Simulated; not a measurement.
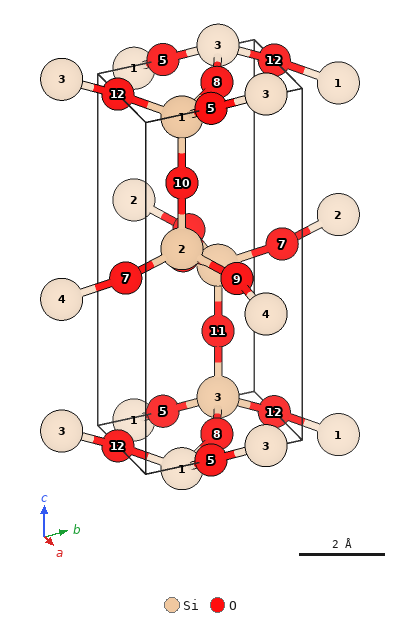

Fig. 1: The input geometry (ball-and-stick view of the cell of the calculation, seen slightly off an axis; neighbours outside the cell are drawn fainter; atoms are numbered from 1 in the order of the input). An atom can appear more than once, as a periodic image. Near neighbours in the periodic cell (some may lie outside the picture): Si has 4 O at 1.60 to 1.61 Å; O has 2 Si at 1.60 to 1.61 Å.

## SiO$_{2}$: geometry relaxation (part 1 of 2)

SiO$_{2}$ (P6₃22, 12 atoms in the cell), computed with DFT PBE, scalar-relativistic, plane waves, PAW, no spin polarisation.

The structure derives from a Materials Project entry. It belongs to a series of runs on one base structure; here: volume × 0.97, shape and atoms relaxed. Figures and captions count atoms from 1; the log counts them from 0 in places.

What the program printed:
```
Engine: dft, x86_64-unknown-linux-gnu
Pseudopotentials: kind: paw
Pseudopotential: Si, paw, valence charge 4, recommended cutoff 420 eV (normal), Si.paw
Pseudopotential: O, paw, valence charge 6, recommended cutoff 420 eV (normal), O.paw
Functional definition: PBE
  parameter kappa = 0.804
  parameter beta = 0.06672455060314922
  exchange = pbe_x(kappa = kappa, mu = beta*pi^2/3)
  correlation = pbe_c(beta = beta)
Crystal: 12 atoms, lattice volume = 188.479 Å³
Basis set: ecut = 420 eV, 3755 PW (Γ), exchange–correlation on 72×72×120 points (8 copies of the dense FFT grid, shifted against one another)
Bands: 44, of which v1, the nominal top of the filled ones, is band 32 counted from 1 (31 counted from 0)
Symmetry: 12 space group operations
Space group: P6322 (ITA 182), of the structure as read, at distance tolerance 5.7e-5 Å
k-points: 21 of 144 (time reversal used)
Non-local potential: Si, projectors of the file, l = 0: 2, l = 1: 2, l = 2: 2
Non-local potential: O, projectors of the file, l = 0: 2, l = 1: 2, l = 2: 1
PAW form: soft (Blöchl's): semilocal exchange-correlation on the pseudo side does not see the compensation charge
PAW one-centre angular grid: Si, 110 points (default); XC on 64 Gauss nodes
PAW one-centre angular grid: O, 110 points (default); XC on 64 Gauss nodes
Initial density: superposition of atomic densities (neutral atoms: chi_scale 0, normalization atom), corrected by the library's trained network
Initial wavefunctions: pseudopotential atomic-orbital guess
Functional: x = pbe(κ = 0.804, μ = 0.2195149727645171), c = pbe(β = 0.06672455060314922)
SCF iter   1: F=—  HF=-7096.261851 eV  |F-HF|=—  |Δ(HF+E_count)|=         —  Δρ=1.11e-3  dr2=1.29e-3  ethr=1.77e-3  ⟨swp⟩=7.9  Hψ=4950  notcnv=0  defer=16
preconditioner: auto → Resta (q_TF=auto, 2.279 Å⁻¹)  ε∞=2.7  [insulator: Δε(μ)=5.586 eV  Ē_g=16.635 eV  σ=0.020 eV  W_gap=1.00  n_scr=36 (ndim 8)  ℏωp=21.6 eV  f_vac=0.285  D(μ)=0.00/eV (n_scr^D=0)  ε∞_Penn≈2.7]
SCF iter   2: F=—  HF=-7096.263727 eV  |F-HF|=—  |Δ(HF+E_count)|=   1.88e-3  Δρ=4.72e-4  dr2=1.23e-4  ethr=2.01e-6  ⟨swp⟩=2.6  Hψ=1925  notcnv=0  defer=94
SCF iter   3: F=—  HF=-7096.264303 eV  |F-HF|=—  |Δ(HF+E_count)|=   5.76e-4  Δρ=2.23e-4  dr2=3.26e-5  ethr=1.92e-7  ⟨swp⟩=2.0  Hψ=1440  notcnv=0  defer=94
SCF iter   4: F=—  HF=-7096.264012 eV  |F-HF|=—  |Δ(HF+E_count)|=   2.91e-4  Δρ=2.67e-5  dr2=8.70e-7  ethr=5.10e-8  ⟨swp⟩=2.0  Hψ=1620  notcnv=0  defer=94
SCF iter   5: F=—  HF=-7096.264013 eV  |F-HF|=—  |Δ(HF+E_count)|=   7.66e-7  Δρ=1.22e-5  dr2=2.21e-7  ethr=1.36e-9  ⟨swp⟩=2.0  Hψ=1386  notcnv=0  defer=94
SCF iter   6: F=-7096.264013 eV  HF=-7096.264013 eV  |F-HF|=2.96e-8  |Δ(HF+E_count)|=   5.35e-8  Δρ=5.45e-6  dr2=4.72e-8  ethr=1.56e-10  ⟨swp⟩=16.6  Hψ=7231  notcnv=0
SCF 1 converged in 6 iterations: F = -7096.264013 eV  dr2 = 4.72e-8
  greatest PAW one-centre occupation: 0.862 electrons in one spin orbital (limit 2), on the O atom at site 8 (counted from 0), in its partial waves of l = 0
relax step   1: F+E_penalty+E_count = -7096.26401282 eV  Δ(F+E_penalty+E_count) = +0.000e0 eV  max|allowed force component| = 2.890e-1 eV/Å  Δτ_max = 0.0000 Å  P = +4.856 GPa  Ω = 188.479 Å³  fix = [volume]  reactions: volume +4.856 GPa  (6 SCF iters, dr2 threshold 1.00e-7 eV, accepted)
Initial density: handed on by an earlier stage of this run
Initial wavefunctions: those handed on with the density
iter 1 solved again at ethr=2.70e-6 eV; its pass at ethr=3.10e-3 eV (dr2=1.73e-3 eV) is discarded
SCF iter   1: F=—  HF=-7096.280611 eV  |F-HF|=—  |Δ(HF+E_count)|=         —  Δρ=1.16e-3  dr2=1.89e-3  ethr=2.70e-6  ⟨swp⟩=3.0  Hψ=4267  notcnv=0
preconditioner: auto → Resta (q_TF=auto, 2.279 Å⁻¹)  ε∞=2.7  [insulator: Δε(μ)=5.584 eV  Ē_g=16.617 eV  σ=0.020 eV  W_gap=1.00  n_scr=36 (ndim 8)  ℏωp=21.6 eV  f_vac=0.282  D(μ)=0.00/eV (n_scr^D=0)  ε∞_Penn≈2.7]
SCF iter   2: F=—  HF=-7096.280017 eV  |F-HF|=—  |Δ(HF+E_count)|=   5.94e-4  Δρ=5.33e-4  dr2=4.17e-4  ethr=2.70e-6  ⟨swp⟩=2.6  Hψ=1596  notcnv=0
SCF iter   3: F=—  HF=-7096.279404 eV  |F-HF|=—  |Δ(HF+E_count)|=   6.13e-4  Δρ=1.71e-4  dr2=3.66e-5  ethr=6.51e-7  ⟨swp⟩=2.1  Hψ=1382  notcnv=0
SCF iter   4: F=—  HF=-7096.279396 eV  |F-HF|=—  |Δ(HF+E_count)|=   7.59e-6  Δρ=4.22e-5  dr2=2.22e-6  ethr=5.71e-8  ⟨swp⟩=2.0  Hψ=1446  notcnv=0
SCF iter   5: F=-7096.279397 eV  HF=-7096.279397 eV  |F-HF|=5.29e-9  |Δ(HF+E_count)|=   4.21e-7  Δρ=7.91e-6  dr2=1.33e-7  ethr=1.87e-9  ⟨swp⟩=12.5  Hψ=7302  notcnv=0
SCF 2 converged in 5 iterations: F = -7096.279397 eV  dr2 = 1.33e-7
relax step   2: F+E_penalty+E_count = -7096.27939666 eV  Δ(F+E_penalty+E_count) = -1.538e-2 eV  max|allowed force component| = 2.605e-1 eV/Å  Δτ_max = 0.0093 Å  P = +4.381 GPa  Ω = 188.479 Å³  fix = [volume]  reactions: volume +4.381 GPa  (5 SCF iters, dr2 threshold 1.20e-6 eV, accepted)
Basis set: ecut = 420 eV, 3743 PW (Γ), exchange–correlation on 72×72×120 points (8 copies of the dense FFT grid, shifted against one another)
iter 1 solved again at ethr=3.84e-4 eV; its pass at ethr=3.10e-3 eV (dr2=2.46e-1 eV) is discarded
SCF iter   1: F=—  HF=-7096.255639 eV  |F-HF|=—  |Δ(HF+E_count)|=         —  Δρ=1.37e-2  dr2=2.48e-1  ethr=3.84e-4  ⟨swp⟩=2.4  Hψ=4634  notcnv=0
preconditioner: auto → Resta (q_TF=auto, 2.279 Å⁻¹)  ε∞=2.8  [insulator: Δε(μ)=5.382 eV  Ē_g=16.303 eV  σ=0.020 eV  W_gap=1.00  n_scr=36 (ndim 8)  ℏωp=21.6 eV  f_vac=0.270  D(μ)=0.00/eV (n_scr^D=0)  ε∞_Penn≈2.8]
SCF iter   2: F=—  HF=-7096.176380 eV  |F-HF|=—  |Δ(HF+E_count)|=   7.93e-2  Δρ=5.72e-3  dr2=5.16e-2  ethr=3.84e-4  ⟨swp⟩=3.6  Hψ=1773  notcnv=0
SCF iter   3: F=—  HF=-7096.160578 eV  |F-HF|=—  |Δ(HF+E_count)|=   1.58e-2  Δρ=2.52e-3  dr2=8.05e-3  ethr=8.07e-5  ⟨swp⟩=3.0  Hψ=1817  notcnv=0  defer=3
SCF iter   4: F=—  HF=-7096.158783 eV  |F-HF|=—  |Δ(HF+E_count)|=   1.80e-3  Δρ=5.67e-4  dr2=4.58e-4  ethr=1.26e-5  ⟨swp⟩=2.2  Hψ=1647  notcnv=0  defer=10
SCF iter   5: F=—  HF=-7096.158642 eV  |F-HF|=—  |Δ(HF+E_count)|=   1.42e-4  Δρ=1.65e-4  dr2=4.00e-5  ethr=7.16e-7  ⟨swp⟩=2.8  Hψ=1624  notcnv=0  defer=10
SCF iter   6: F=—  HF=-7096.158643 eV  |F-HF|=—  |Δ(HF+E_count)|=   1.17e-6  Δρ=6.31e-5  dr2=6.99e-6  ethr=6.26e-8  ⟨swp⟩=2.0  Hψ=1565  notcnv=0  defer=10
SCF iter   7: F=-7096.158644 eV  HF=-7096.158644 eV  |F-HF|=2.75e-8  |Δ(HF+E_count)|=   8.72e-7  Δρ=1.16e-5  dr2=2.90e-7  ethr=1.87e-9  ⟨swp⟩=11.4  Hψ=7519  notcnv=0
SCF 3 converged in 7 iterations: F = -7096.158644 eV  dr2 = 2.90e-7
  greatest PAW one-centre occupation: 0.863 electrons in one spin orbital (limit 2), on the O atom at site 10 (counted from 0), in its partial waves of l = 0
relax step   3: F+E_penalty+E_count = -7096.15864363 eV  Δ(F+E_penalty+E_count) = +1.208e-1 eV  max|allowed force component| = 1.814e0 eV/Å  Δτ_max = 0.0942 Å  P = -0.223 GPa  Ω = 188.479 Å³  fix = [volume]  (7 SCF iters, dr2 threshold 1.20e-6 eV, rejected (line search))
Basis set: ecut = 420 eV, 3707 PW (Γ), exchange–correlation on 72×72×120 points (8 copies of the dense FFT grid, shifted against one another)
iter 1 solved again at ethr=1.91e-4 eV; its pass at ethr=3.10e-3 eV (dr2=1.22e-1 eV) is discarded
SCF iter   1: F=—  HF=-7096.364674 eV  |F-HF|=—  |Δ(HF+E_count)|=         —  Δρ=1.02e-2  dr2=1.25e-1  ethr=1.91e-4  ⟨swp⟩=3.1  Hψ=4526  notcnv=0
preconditioner: auto → Resta (q_TF=auto, 2.279 Å⁻¹)  ε∞=2.7  [insulator: Δε(μ)=5.537 eV  Ē_g=16.533 eV  σ=0.020 eV  W_gap=1.00  n_scr=36 (ndim 8)  ℏωp=21.6 eV  f_vac=0.272  D(μ)=0.00/eV (n_scr^D=0)  ε∞_Penn≈2.7]
SCF iter   2: F=—  HF=-7096.328515 eV  |F-HF|=—  |Δ(HF+E_count)|=   3.62e-2  Δρ=3.62e-3  dr2=2.05e-2  ethr=1.91e-4  ⟨swp⟩=3.0  Hψ=1783  notcnv=0
SCF iter   3: F=—  HF=-7096.322930 eV  |F-HF|=—  |Δ(HF+E_count)|=   5.58e-3  Δρ=1.73e-3  dr2=4.42e-3  ethr=3.21e-5  ⟨swp⟩=2.8  Hψ=1667  notcnv=0  defer=11
SCF iter   4: F=—  HF=-7096.321982 eV  |F-HF|=—  |Δ(HF+E_count)|=   9.48e-4  Δρ=2.97e-4  dr2=1.97e-4  ethr=6.91e-6  ⟨swp⟩=2.5  Hψ=1660  notcnv=0  defer=13
SCF iter   5: F=—  HF=-7096.322039 eV  |F-HF|=—  |Δ(HF+E_count)|=   5.66e-5  Δρ=2.02e-4  dr2=5.51e-5  ethr=3.08e-7  ⟨swp⟩=2.0  Hψ=1422  notcnv=0  defer=13
SCF iter   6: F=—  HF=-7096.321439 eV  |F-HF|=—  |Δ(HF+E_count)|=   6.00e-4  Δρ=4.21e-5  dr2=2.63e-6  ethr=8.61e-8  ⟨swp⟩=2.0  Hψ=1480  notcnv=0  defer=13
SCF iter   7: F=—  HF=-7096.321346 eV  |F-HF|=—  |Δ(HF+E_count)|=   9.28e-5  Δρ=5.34e-6  dr2=6.08e-8  ethr=4.11e-9  ⟨swp⟩=2.9  Hψ=1715  notcnv=0  defer=13
SCF iter   8: F=—  HF=-7096.321346 eV  |F-HF|=—  |Δ(HF+E_count)|=   7.99e-8  Δρ=8.04e-7  dr2=2.14e-9  ethr=9.50e-11  ⟨swp⟩=2.4  Hψ=1388  notcnv=0  defer=13
SCF iter   9: F=-7096.321346 eV  HF=-7096.321346 eV  |F-HF|=6.73e-11  |Δ(HF+E_count)|=   2.05e-9  Δρ=1.52e-7  dr2=6.35e-11  ethr=1.00e-12  ⟨swp⟩=9.8  Hψ=5334  notcnv=0
SCF 4 converged in 9 iterations: F = -7096.321346 eV  dr2 = 6.35e-11
  greatest PAW one-centre occupation: 0.862 electrons in one spin orbital (limit 2), on the O atom at site 11 (counted from 0), in its partial waves of l = 0
relax step   4: F+E_penalty+E_count = -7096.32134625 eV  Δ(F+E_penalty+E_count) = -4.195e-2 eV  max|allowed force component| = 3.719e-1 eV/Å  Δτ_max = 0.0455 Å  P = +1.980 GPa  Ω = 188.479 Å³  energy of the carried Pulay correction = +1.921e-16 eV  fix = [volume]  reactions: volume +1.980 GPa  (9 SCF iters, accepted)
iter 1 solved again at ethr=1.06e-5 eV; its pass at ethr=3.10e-3 eV (dr2=6.77e-3 eV) is discarded
SCF iter   1: F=—  HF=-7096.333116 eV  |F-HF|=—  |Δ(HF+E_count)|=         —  Δρ=2.32e-3  dr2=7.02e-3  ethr=1.06e-5  ⟨swp⟩=3.8  Hψ=4185  notcnv=0
preconditioner: auto → Resta (q_TF=auto, 2.279 Å⁻¹)  ε∞=2.7  [insulator: Δε(μ)=5.485 eV  Ē_g=16.444 eV  σ=0.020 eV  W_gap=1.00  n_scr=36 (ndim 8)  ℏωp=21.6 eV  f_vac=0.272  D(μ)=0.00/eV (n_scr^D=0)  ε∞_Penn≈2.7]
SCF iter   2: F=—  HF=-7096.331009 eV  |F-HF|=—  |Δ(HF+E_count)|=   2.11e-3  Δρ=9.90e-4  dr2=1.54e-3  ethr=1.06e-5  ⟨swp⟩=2.6  Hψ=1670  notcnv=0
SCF iter   3: F=—  HF=-7096.330592 eV  |F-HF|=—  |Δ(HF+E_count)|=   4.17e-4  Δρ=4.41e-4  dr2=2.45e-4  ethr=2.41e-6  ⟨swp⟩=2.0  Hψ=1400  notcnv=0
SCF iter   4: F=—  HF=-7096.329978 eV  |F-HF|=—  |Δ(HF+E_count)|=   6.14e-4  Δρ=9.28e-5  dr2=1.61e-5  ethr=3.82e-7  ⟨swp⟩=2.0  Hψ=1411  notcnv=0
SCF iter   5: F=—  HF=-7096.329982 eV  |F-HF|=—  |Δ(HF+E_count)|=   3.84e-6  Δρ=4.57e-5  dr2=2.88e-6  ethr=2.52e-8  ⟨swp⟩=2.0  Hψ=1363  notcnv=0
SCF iter   6: F=-7096.329982 eV  HF=-7096.329982 eV  |F-HF|=1.53e-7  |Δ(HF+E_count)|=   5.85e-8  Δρ=1.24e-5  dr2=2.17e-7  ethr=1.87e-9  ⟨swp⟩=12.8  Hψ=7665  notcnv=0
SCF 5 converged in 6 iterations: F = -7096.329982 eV  dr2 = 2.17e-7
  greatest PAW one-centre occupation: 0.861 electrons in one spin orbital (limit 2), on the O atom at site 7 (counted from 0), in its partial waves of l = 0
relax step   5: F+E_penalty+E_count = -7096.32998209 eV  Δ(F+E_penalty+E_count) = -8.636e-3 eV  max|allowed force component| = 6.522e-3 eV/Å  Δτ_max = 0.0160 Å  P = +1.126 GPa  Ω = 188.479 Å³  energy of the carried Pulay correction = -3.842e-16 eV  fix = [volume]  reactions: volume +1.126 GPa  (6 SCF iters, dr2 threshold 1.20e-6 eV, accepted)
Initial wavefunctions: pseudopotential atomic-orbital guess (no wavefunctions were taken with the density)
iter 1 solved again at ethr=3.57e-7 eV; its pass at ethr=3.10e-3 eV (dr2=2.29e-4 eV) is discarded
SCF iter   1: F=—  HF=-7096.330737 eV  |F-HF|=—  |Δ(HF+E_count)|=         —  Δρ=8.35e-5  dr2=1.43e-6  ethr=3.57e-7  ⟨swp⟩=4.2  Hψ=7195  notcnv=0
preconditioner: auto → Resta (q_TF=auto, 2.279 Å⁻¹)  ε∞=2.7  [insulator: Δε(μ)=5.497 eV  Ē_g=16.452 eV  σ=0.020 eV  W_gap=1.00  n_scr=36 (ndim 8)  ℏωp=21.6 eV  f_vac=0.272  D(μ)=0.00/eV (n_scr^D=0)  ε∞_Penn≈2.7]
SCF iter   2: F=—  HF=-7096.330345 eV  |F-HF|=—  |Δ(HF+E_count)|=   3.92e-4  Δρ=4.26e-5  dr2=4.11e-7  ethr=2.24e-9  ⟨swp⟩=2.0  Hψ=1628  notcnv=0
SCF iter   3: F=—  HF=-7096.330422 eV  |F-HF|=—  |Δ(HF+E_count)|=   7.75e-5  Δρ=1.10e-5  dr2=1.13e-7  ethr=6.42e-10  ⟨swp⟩=2.0  Hψ=1595  notcnv=0
SCF iter   4: F=—  HF=-7096.330424 eV  |F-HF|=—  |Δ(HF+E_count)|=   1.88e-6  Δρ=1.86e-6  dr2=5.55e-9  ethr=1.76e-10  ⟨swp⟩=2.0  Hψ=1464  notcnv=0
SCF iter   5: F=—  HF=-7096.330424 eV  |F-HF|=—  |Δ(HF+E_count)|=   3.45e-8  Δρ=6.82e-7  dr2=1.15e-9  ethr=8.67e-12  ⟨swp⟩=2.6  Hψ=1539  notcnv=0
SCF iter   6: F=-7096.330424 eV  HF=-7096.330424 eV  |F-HF|=2.25e-10  |Δ(HF+E_count)|=   6.57e-9  Δρ=6.05e-7  dr2=4.40e-10  ethr=1.00e-12  ⟨swp⟩=7.9  Hψ=4965  notcnv=0
SCF 6 converged in 6 iterations: F = -7096.330424 eV  dr2 = 4.40e-10
  greatest PAW one-centre occupation: 0.861 electrons in one spin orbital (limit 2), on the O atom at site 6 (counted from 0), in its partial waves of l = 0
relax step   6: F+E_penalty+E_count = -7096.33042416 eV  Δ(F+E_penalty+E_count) = -4.421e-4 eV  max|allowed force component| = 6.835e-3 eV/Å  Δτ_max = 0.0000 Å  P = +1.130 GPa  Ω = 188.479 Å³  fix = [volume]  reactions: volume +1.130 GPa  stress off target by 8.64e-2 GPa on what of the cell is left free  SCF on the basis re-selected at this cell (its energy is not comparable with the rows above)  (6 SCF iters)
```

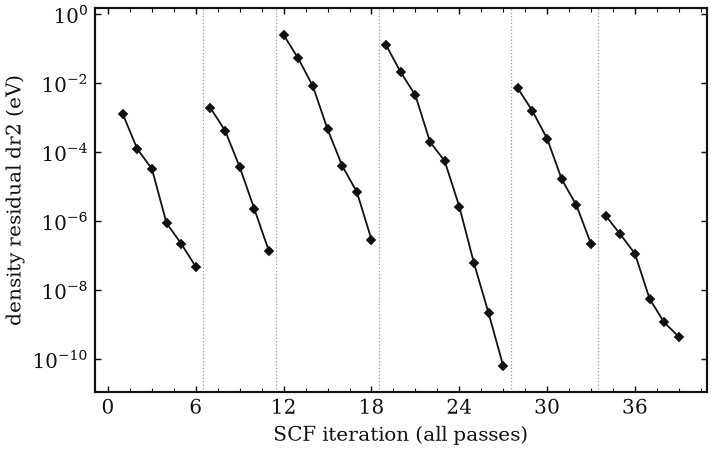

Fig. 2: Convergence of the self-consistent field: density residual dr2 against the SCF iteration. The dotted lines part the SCF passes of the relaxation: geometry steps, rejected trials and re-solves on a re-selected basis. The 6 passes take 5 to 9 iterations each, 39 in all.

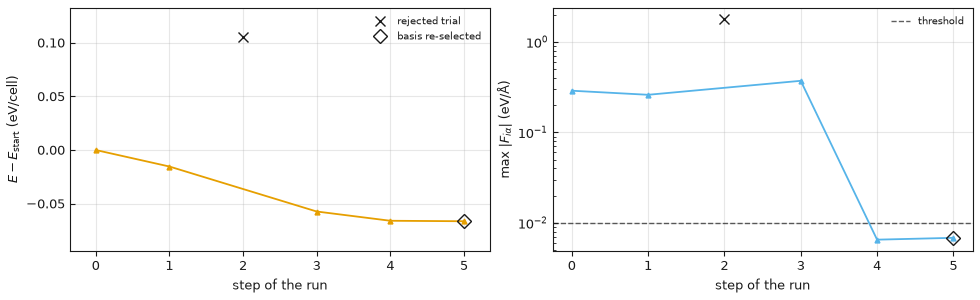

Fig. 3: Progress of the relaxation, step by step (the first geometry is step 0 here and step 1 in the log).

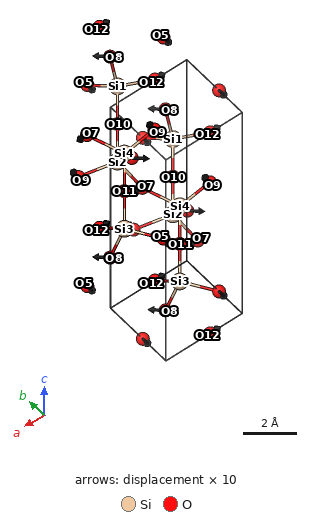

Fig. 4: The starting structure with the displacements (without the part carried along by the change of the cell) as black arrows, magnified 10 times (ball-and-stick view of the cell of the calculation, repeated 1 × 2 × 1, seen at an oblique angle). Over 4 geometry steps the energy falls by 66.0 meV per cell of the calculation. The largest force component goes from 0.29 to 0.0068 eV/Å. Pressure: 4.86 GPa at the start and 1.13 GPa at the end. The line search rejected the trial step at point 2 (counted from 0) and went back. The largest moves relative to the cell, 0.070 Å, are those of O5, O6, O7, O8, O9 and O12. Largest moves by element: O 0.070 Å, Si 0.001 Å. The drawn cell changes at constant volume: a = b 5.048 → 5.027 Å (−0.4 %), c 8.541 → 8.612 Å (+0.8 %). Among the contacts that change: Si1–O12 1.608 → 1.623 Å, Si1–O10 1.599 → 1.611 Å. Among the angles that change: Si2–O9–Si4 149.9° → 145.2°. The space group stays P6_322 (No. 182). A last SCF at the same geometry on a re-selected plane-wave basis shifts the energy by −0.4 meV per cell of the calculation. (Atoms are counted from 1 in the order of the input.)

```
basis re-selected at this cell: Δ(F+E_penalty+E_count) = -4.421e-4 eV, ΔP = +0.004 GPa vs the last step (what re-selecting the basis moved, of the pressure what is left beyond the Pulay correction that the steps carried, after the strain that the cell walked since its last selection, with what the two solves' SCF thresholds leave and, on support functions, any second-order correction that the steps lacked; it is no measure of the basis error at this ecutwfc). This SCF's stress stands 8.64e-2 GPa from its target on what of the cell is left free (relax.cell.stress_tol is 1.00e-1 GPa) and its largest allowed force component is 6.83e-3 eV/Å (relax.f_tol is 1.00e-2 eV/Å): within both
SCF converged after 6 iterations
Free energy (F): -7096.330424 eV
Harris-Foulkes:  -7096.330424 eV  (|F-HF|=2.25e-10)
Internal energy: -7096.330424 eV  (E = F + TS)
E sigma→0 (E₀):  -7096.330424 eV
Fermi energy:    3.465716 eV
```

Cost: the PBE fixed-volume relaxation behind this (12 atoms in its input) took 46 s on 2 threads of Intel Xeon Platinum 8259CL (Skylake/Cascade Lake), with a peak memory of 0.55 GiB. Command: `dft run input.yaml --threads 2 --pin off --max-ram 5120MiB --backend cpu --events-out ev --progress --plain --runs-dir out`. The host was shared, and the program was a development build.
